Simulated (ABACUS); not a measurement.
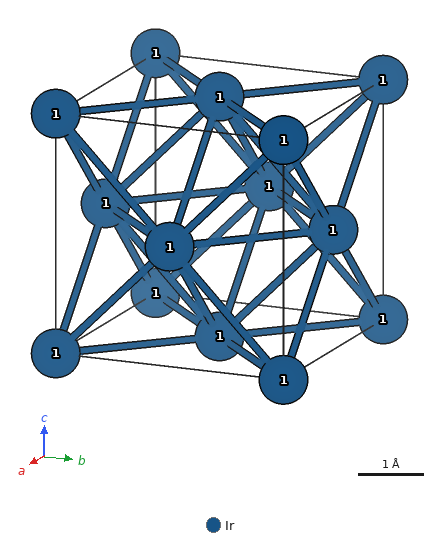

The structure (ball-and-stick view of the cell 4 times as large as that of the calculation, set on its symmetry axes, seen slightly off an axis; atoms are numbered from 1 in the order of the input).

**Run report: Ir, band-structure run**

Ir (1 atom in the cell), computed with Kohn-Sham DFT of a periodic cell, PBE, GBRV ultrasoft 1.5 PBE, no spin polarisation (ABACUS 3.10.1).

The structure derives from an entry of the Crystallography Open Database. It belongs to a series of runs on one base structure; here: bands on the converged density.

### Log
```
ABACUS v3.10.1

               Atomic-orbital Based Ab-initio Computation at UStc

 ------------------------------------------------------------------------------------

 READING GENERAL INFORMATION
                           global_out_dir = OUT.Ir/
                           global_in_card = INPUT
                               pseudo_dir = ./
                              orbital_dir =
                                    DSIZE = 4
                                    GSIZE = 1

 READING UNITCELL INFORMATION
                                    ntype = 1
                  lattice constant (Bohr) = 1.88973
              lattice constant (Angstrom) = 1

 READING ATOM TYPE 1
                               atom label = Ir
                      L=0, number of zeta = 1
                      L=1, number of zeta = 1
                      L=2, number of zeta = 1
             number of atom for this type = 1

                        TOTAL ATOM NUMBER = 1
DIRECT COORDINATES
    atom                   x                   y                   z     mag                  vx                  vy                  vz
taud_Ir1            0.0000000000        0.0000000000        0.0000000000  0.0000        0.0000000000        0.0000000000        0.0000000000

                          Volume (Bohr^3) = 94.8727
                             Volume (A^3) = 14.0587

 Lattice vectors: (Cartesian coordinate: in unit of a_0)
                   +0             +1.9156             +1.9156
              +1.9156                  +0             +1.9156
              +1.9156             +1.9156                  +0
 Reciprocal vectors: (Cartesian coordinate: in unit of 2 pi/a_0)
            -0.261015           +0.261015           +0.261015
            +0.261015           -0.261015           +0.261015
            +0.261015           +0.261015           -0.261015
 The esolver type has been set to : ksdft_pw

                PAO radial cut off (Bohr) = 10

 Read in pseudopotential file is ir_pbe_v1.2.uspp.F.UPF
                     pseudopotential type = US
          exchange-correlation functional = PBE
                 nonlocal core correction = 1
                        valence electrons = 15
                                     lmax = 2
                           number of zeta = 4
                     number of projectors = 7
                           L of projector = 0
                           L of projector = 0
                           L of projector = 1
                           L of projector = 1
                           L of projector = 1
                           L of projector = 2
                           L of projector = 2
     initial pseudo atomic orbital number = 12

 SETUP THE ELECTRONS NUMBER
            electron number of element Ir = 15
      total electron number of element Ir = 15
            AUTOSET number of electrons:  = 15
                           occupied bands = 8
                                   NBANDS = 18
                                   NLOCAL = 9

%%%%%%%%%%%%%%%%%%%%%%%%%%%%%%%%%%%%%%%%%%%%%%%%%%%%%%%%%%%%%%%%%%%%%%%%%%%%%%%%%%%%%%%%%%%%%%%%%%%%%%%%%%
 Warning: the number of valence electrons in pseudopotential > 9 for Ir: [Xe] 4f14 5d7 6s2
 Pseudopotentials with additional electrons can yield (more) accurate outcomes, but may be less efficient.
 If you're confident that your chosen pseudopotential is appropriate, you can safely ignore this warning.
%%%%%%%%%%%%%%%%%%%%%%%%%%%%%%%%%%%%%%%%%%%%%%%%%%%%%%%%%%%%%%%%%%%%%%%%%%%%%%%%%%%%%%%%%%%%%%%%%%%%%%%%%%

 SETUP THE PLANE WAVE BASIS
 energy cutoff for charge/potential (unit:Ry) = 160
            fft grid for charge/potential = [ 24, 24, 24 ]
                        fft grid division = [ 1, 1, 1 ]
        big fft grid for charge/potential = [ 30, 30, 30 ]
                                     nbxx = 27000
                                     nrxx = 13824

 SETUP PLANE WAVES FOR CHARGE/POTENTIAL
                    number of plane waves = 3287
                         number of sticks = 295

 PARALLEL PW FOR CHARGE/POTENTIAL
     PROC   COLUMNS(POT)             PW
        1            295           3287
 --------------- sum -------------------
        1            295           3287
                            number of |g| = 74
                                  max |g| = 14.4433
                                  min |g| = 0

 energy cutoff for dense charge/potential (unit:Ry) = 320
      fft grid for dense charge/potential = [ 30, 30, 30 ]
                                     nrxx = 27000

 SETUP PLANE WAVES FOR dense CHARGE/POTENTIAL
                    number of plane waves = 9257
                         number of sticks = 583

 PARALLEL PW FOR dense CHARGE/POTENTIAL
     PROC   COLUMNS(POT)             PW
        1            583           9257
 --------------- sum -------------------
        1            583           9257
                            number of |g| = 144
                                  max |g| = 28.8866
                                  min |g| = 0

----------- Double Check Mixing Parameters Begin ------------
mixing_type: broyden
mixing_beta: 0.7
mixing_gg0: 1
mixing_gg0_min: 0.1
mixing_ndim: 8
----------- Double Check Mixing Parameters End ------------

 SETUP K-POINTS
                                    nspin = 1
                                   nkstot = 102
K-POINTS DIRECT COORDINATES
 KPOINTS    DIRECT_X    DIRECT_Y    DIRECT_Z  WEIGHT
       1  0.00000000  0.00000000  0.00000000  1.0000
       2  0.05000000  0.00000000  0.05000000  1.0000
       3  0.10000000  0.00000000  0.10000000  1.0000
       4  0.15000000  0.00000000  0.15000000  1.0000
       5  0.20000000  0.00000000  0.20000000  1.0000
       6  0.25000000  0.00000000  0.25000000  1.0000
       7  0.30000000  0.00000000  0.30000000  1.0000
       8  0.35000000  0.00000000  0.35000000  1.0000
       9  0.40000000  0.00000000  0.40000000  1.0000
      10  0.45000000  0.00000000  0.45000000  1.0000
      11  0.50000000  0.00000000  0.50000000  1.0000
      12  0.50000000  0.02500000  0.52500000  1.0000
      13  0.50000000  0.05000000  0.55000000  1.0000
      14  0.50000000  0.07500000  0.57500000  1.0000
      15  0.50000000  0.10000000  0.60000000  1.0000
      16  0.50000000  0.12500000  0.62500000  1.0000
      17  0.50000000  0.15000000  0.65000000  1.0000
      18  0.50000000  0.17500000  0.67500000  1.0000
      19  0.50000000  0.20000000  0.70000000  1.0000
      20  0.50000000  0.22500000  0.72500000  1.0000
      21  0.50000000  0.25000000  0.75000000  1.0000
      22  0.48750000  0.26250000  0.75000000  1.0000
      23  0.47500000  0.27500000  0.75000000  1.0000
      24  0.46250000  0.28750000  0.75000000  1.0000
      25  0.45000000  0.30000000  0.75000000  1.0000
      26  0.43750000  0.31250000  0.75000000  1.0000
      27  0.42500000  0.32500000  0.75000000  1.0000
      28  0.41250000  0.33750000  0.75000000  1.0000
      29  0.40000000  0.35000000  0.75000000  1.0000
      30  0.38750000  0.36250000  0.75000000  1.0000
[... 72 further k points ...]

           k-point number in this process = 26
       minimum distributed K point number = 25

[... K-POINTS CARTESIAN COORDINATES: 26 rows ...]

[... K-POINTS DIRECT COORDINATES: 26 rows ...]

 SETUP PLANE WAVES FOR WAVE FUNCTIONS
     energy cutoff for wavefunc (unit:Ry) = 40
              fft grid for wave functions = [ 24, 24, 24 ]
                    number of plane waves = 609
                         number of sticks = 91

 PARALLEL PW FOR WAVE FUNCTIONS
     PROC   COLUMNS(POT)             PW
        1             91            609
 --------------- sum -------------------
        1             91            609

 SETUP NONLOCAL PSEUDOPOTENTIALS IN PLANE WAVE BASIS
 Ir non-local projectors:
 projector 1 L=0
 projector 2 L=0
 projector 3 L=1
 projector 4 L=1
 projector 5 L=1
 projector 6 L=2
 projector 7 L=2
      TOTAL NUMBER OF NONLOCAL PROJECTORS = 21

 Init Non-Local PseudoPotential table :
 Init Non-Local-Pseudopotential done.

                                     npwx = 419

 Make real space PAO into reciprocal space.
       max mesh points in Pseudopotential = 819
     dq(describe PAO in reciprocal space) = 0.01
                                    max q = 763

 number of pseudo atomic orbitals for Ir is 4
WARNING: norm of atomic wavefunction # 2 of atomic type Ir is 0.999998, renormalized
WARNING: norm of atomic wavefunction # 3 of atomic type Ir is 0.999972, renormalized
WARNING: norm of atomic wavefunction # 4 of atomic type Ir is 0.996366, renormalized

 -------------------------------------------
 NONSELF-CONSISTENT
 -------------------------------------------
                                 init_chg = file
 try to read charge from file
 Read in the charge density: OUT.Ir//Ir-CHARGE-DENSITY.restart

 PW ALGORITHM --------------- ION=   1  ELEC=   1--------------------------------
 k(1/102) Iter steps (avg)=17 threshold=1e-07
 k(2/102) Iter steps (avg)=20 threshold=1e-07
 k(3/102) Iter steps (avg)=13 threshold=1e-07
 k(4/102) Iter steps (avg)=12 threshold=1e-07
 k(5/102) Iter steps (avg)=17 threshold=1e-07
 k(6/102) Iter steps (avg)=13 threshold=1e-07
 k(7/102) Iter steps (avg)=14 threshold=1e-07
 k(8/102) Iter steps (avg)=13 threshold=1e-07
 k(9/102) Iter steps (avg)=15 threshold=1e-07
 k(10/102) Iter steps (avg)=21 threshold=1e-07
 k(11/102) Iter steps (avg)=16 threshold=1e-07
 k(12/102) Iter steps (avg)=23 threshold=1e-07
 k(13/102) Iter steps (avg)=17 threshold=1e-07
 k(14/102) Iter steps (avg)=24 threshold=1e-07
 k(15/102) Iter steps (avg)=22 threshold=1e-07
 k(16/102) Iter steps (avg)=23 threshold=1e-07
 k(17/102) Iter steps (avg)=28 threshold=1e-07
 k(18/102) Iter steps (avg)=26 threshold=1e-07
 k(19/102) Iter steps (avg)=19 threshold=1e-07
 k(20/102) Iter steps (avg)=17 threshold=1e-07
 k(21/102) Iter steps (avg)=20 threshold=1e-07
 k(22/102) Iter steps (avg)=18 threshold=1e-07
 k(23/102) Iter steps (avg)=17 threshold=1e-07
 k(24/102) Iter steps (avg)=16 threshold=1e-07
 k(25/102) Iter steps (avg)=19 threshold=1e-07
 k(26/102) Iter steps (avg)=18 threshold=1e-07
[... levels at 26 k points of this process ...]

 Density error is 0.00000000000
                          Error Threshold = 1.00000000000e-07
----------------------------------------------------------
     Energy           Rydberg                 eV
----------------------------------------------------------
 E_KohnSham     -181.6883162469      -2471.9963609833
 E_KS(sigma->0) -181.6876535513      -2471.9873445479
 E_Harris       -181.6883162469      -2471.9963609833
 E_band         3.0972615397         42.1404051355
 E_one_elec     -6.2248435467        -84.6933413938
 E_Hartree      17.4736099186        237.7406595222
 E_xc           -50.4488032505       -686.3911814879
 E_Ewald        -142.4869539772      -1938.6344647530
 E_entropy(-TS) -0.0013253911        -0.0180328708
 E_descf        0.0000000000         0.0000000000
 E_exx          0.0000000000         0.0000000000
 E_Fermi        1.8936723019         25.7647334503
----------------------------------------------------------

 charge density convergence is achieved
 final etot is -2471.9963610 eV
 EFERMI = 25.764733450 eV

 STATE ENERGY(eV) AND OCCUPATIONS    NSPIN == 1
 1/26 kpoint (Cartesian) = 0.0000 0.0000 0.0000 (411 pws)
       1       -24.2197      0.0196078
       2       -24.2197      0.0196078
       3       -24.2197      0.0196078
       4        14.0182      0.0196078
       5        21.2032      0.0196078
       6        21.2032      0.0196078
       7        21.2032      0.0196078
       8        23.9183      0.0196078
       9        23.9183      0.0196078
      10        35.7191    6.75626e-89
      11        38.7489        0.00000
      12        44.3196        0.00000
      13        44.3196        0.00000
      14        44.3196        0.00000
      15        49.9500        0.00000
      16        59.4651        0.00000
      17        59.4651        0.00000
      18        59.4651        0.00000

 2/26 kpoint (Cartesian) = 0.0000 0.026101 0.0000 (407 pws)
       1       -24.2397      0.0196078
       2       -24.2271      0.0196078
       3       -24.2271      0.0196078
       4        14.1692      0.0196078
       5        21.0860      0.0196078
       6        21.2875      0.0196078
       7        21.2875      0.0196078
       8        23.7840      0.0196078
       9        23.9625      0.0196078
      10        35.7191    6.76243e-89
      11        39.0144        0.00000
      12        43.9300        0.00000
      13        44.4020        0.00000
      14        44.4020        0.00000
      15        50.8523        0.00000
      16        57.8327        0.00000
      17        57.8327        0.00000
      18        59.5175        0.00000

 3/26 kpoint (Cartesian) = 0.0000 0.052203 0.0000 (399 pws)
       1       -24.2976      0.0196078
       2       -24.2486      0.0196078
       3       -24.2486      0.0196078
       4        14.6109      0.0196078
       5        20.7604      0.0196078
       6        21.5388      0.0196078
       7        21.5388      0.0196078
       8        23.4096      0.0196078
       9        24.0922      0.0196078
      10        35.7189    6.78026e-89
      11        39.7800        0.00000
      12        43.2598        0.00000
      13        44.5984        0.00000
      14        44.5984        0.00000
      15        53.0280        0.00000
      16        55.3972        0.00000
      17        55.3972        0.00000
      18        58.2176        0.00000

 4/26 kpoint (Cartesian) = 0.0000 0.078304 0.0000 (399 pws)
       1       -24.3865      0.0196078
       2       -24.2821      0.0196078
       3       -24.2821      0.0196078
       4        15.3047      0.0196078
       5        20.2906      0.0196078
       6        21.9516      0.0196078
       7        21.9516      0.0196078
       8        22.8801      0.0196078
       9        24.2989      0.0196078
      10        35.7187    6.80828e-89
      11        40.9668        0.00000
      12        42.8012        0.00000
      13        44.7118        0.00000
      14        44.7118        0.00000
      15        53.3032        0.00000
      16        53.3032        0.00000
      17        54.8520        0.00000
      18        55.9782        0.00000

 5/26 kpoint (Cartesian) = 0.0000 0.10441 0.0000 (407 pws)
       1       -24.4964      0.0196078
       2       -24.3242      0.0196078
       3       -24.3242      0.0196078
       4        16.1637      0.0196078
       5        19.7509      0.0196078
       6        22.3486      0.0196078
       7        22.5165      0.0196078
       8        22.5165      0.0196078
       9        24.5678      0.0196078
      10        35.7185    6.84524e-89
      11        42.4722        0.00000
      12        42.6668        0.00000
      13        44.3309        0.00000
      14        44.3309        0.00000
      15        51.5761        0.00000
      16        52.1174        0.00000
      17        52.1174        0.00000
      18        59.2178        0.00000

 6/26 kpoint (Cartesian) = 0.0000 0.13051 0.0000 (415 pws)
       1       -24.6155      0.0196078
       2       -24.3706      0.0196078
       3       -24.3706      0.0196078
       4        17.0017      0.0196078
       5        19.2071      0.0196078
       6        22.0637      0.0196078
       7        23.2173      0.0196078
       8        23.2173      0.0196078
       9        24.8791      0.0196078
      10        35.7181    6.89715e-89
      11        42.7712        0.00000
      12        43.1581        0.00000
      13        43.1581        0.00000
      14        44.1834        0.00000
      15        48.4160        0.00000
      16        52.2013        0.00000
      17        52.2013        0.00000
      18        58.5555        0.00000

[... levels at 20 further k points ...]

 --------------------------------------------
 !FINAL_ETOT_IS -2471.996360983346 eV
 --------------------------------------------

 Output bands in file: OUT.Ir/BANDS_1.dat
```

### Standard output
```
ABACUS
v3.10.1

               Atomic-orbital Based Ab-initio Computation at UStc

%%%%%%%%%%%%%%%%%%%%%%%%%%%%%%%%%%%%%%%%%%%%%%%%%%%%%%%%%%%%%%%%%%%%%%%%%%%%%%%%%%%%%%%%%%%%%%%%%%%%%%%%%
 Warning: the number of valence electrons in pseudopotential > 9 for Ir: [Xe] 4f14 5d7 6s2
 Pseudopotentials with additional electrons can yield (more) accurate outcomes, but may be less efficient.
 If you're confident that your chosen pseudopotential is appropriate, you can safely ignore this warning.
%%%%%%%%%%%%%%%%%%%%%%%%%%%%%%%%%%%%%%%%%%%%%%%%%%%%%%%%%%%%%%%%%%%%%%%%%%%%%%%%%%%%%%%%%%%%%%%%%%%%%%%%%

 UNIFORM GRID DIM        : 24 * 24 * 24
 UNIFORM GRID DIM(BIG)   : 30 * 30 * 30
 UNIFORM GRID DIM(DENSE) : 30 * 30 * 30
 ---------------------------------------------------------
 ---------------------------------------------------------
 SPIN    KPOINTS         PROCESSORS  THREADS
 1       102             4           4
 ---------------------------------------------------------
 Use plane wave basis
 ---------------------------------------------------------
 ELEMENT NATOM       XC
 Ir      1
 ---------------------------------------------------------
 Initial plane wave basis and FFT box
 ---------------------------------------------------------
 -------------------------------------------
 NONSELF-CONSISTENT :
 -------------------------------------------
 START CHARGE      : file
 ITER       ETOT/eV          EDIFF/eV         DRHO     TIME/s
 DA1     -2.47199636e+03   0.00000000e+00   0.0000e+00   1.13
```

This output came from the following input.

### Input file
```
INPUT_PARAMETERS
suffix              Ir
calculation         nscf
basis_type          pw
pseudo_dir          ./
symmetry            -1
dft_functional      pbe
ecutwfc             40.0
pseudo_rcut         10
nspin               1
nbands              18
ks_solver           dav
smearing_method     fd
smearing_sigma      0.00367493
scf_thr             1e-08
scf_nmax            100
mixing_type         broyden
mixing_beta         0.7
ecutrho             320.0
init_chg            file
pw_diag_thr         1e-07
out_band            1
kpar                4
```

### File STRU
```
ATOMIC_SPECIES
Ir 192.2170 ir_pbe_v1.2.uspp.F.UPF

LATTICE_CONSTANT
1.8897261246

LATTICE_VECTORS
0.0000000000 1.9156000000 1.9156000000
1.9156000000 0.0000000000 1.9156000000
1.9156000000 1.9156000000 0.0000000000

ATOMIC_POSITIONS
Direct

Ir
0.0
1
0.0000000000 0.0000000000 0.0000000000 1 1 1
```

### File KPT
```
K_POINTS
12
Line
0.00000000 0.00000000 0.00000000 10 // G
0.50000000 0.00000000 0.50000000 10 // X
0.50000000 0.25000000 0.75000000 10 // W
0.37500000 0.37500000 0.75000000 10 // K
0.00000000 0.00000000 0.00000000 10 // G
0.50000000 0.50000000 0.50000000 10 // L
0.62500000 0.25000000 0.62500000 10 // U
0.50000000 0.25000000 0.75000000 10 // W
0.50000000 0.50000000 0.50000000 10 // L
0.37500000 0.37500000 0.75000000 1 // K
0.62500000 0.25000000 0.62500000 10 // U
0.50000000 0.00000000 0.50000000 1 // X
```

Launched with:
```bash
OMP_NUM_THREADS=1 mpirun -np 4 abacus > log
```

### Results in brief

```json
{"quantity": "outcome", "value": "converged"}
{"quantity": "space group (tolerance 0.01 Å)", "value": "Fm-3m (225)"}
{"quantity": "electrons treated", "value": "15"}
{"quantity": "Fermi energy of the self-consistent step", "value": "25.189 eV"}
{"quantity": "hardware", "value": "4 threads of Intel Xeon (Sapphire Rapids), 16 GiB of memory available, shared host"}
{"quantity": "wall time", "value": "1.9 s (CPU time 7.2 s)"}
{"quantity": "peak memory", "value": "0.36 GiB"}
```

### Remarks

Spin–orbit coupling is left out, which matters for Ir.
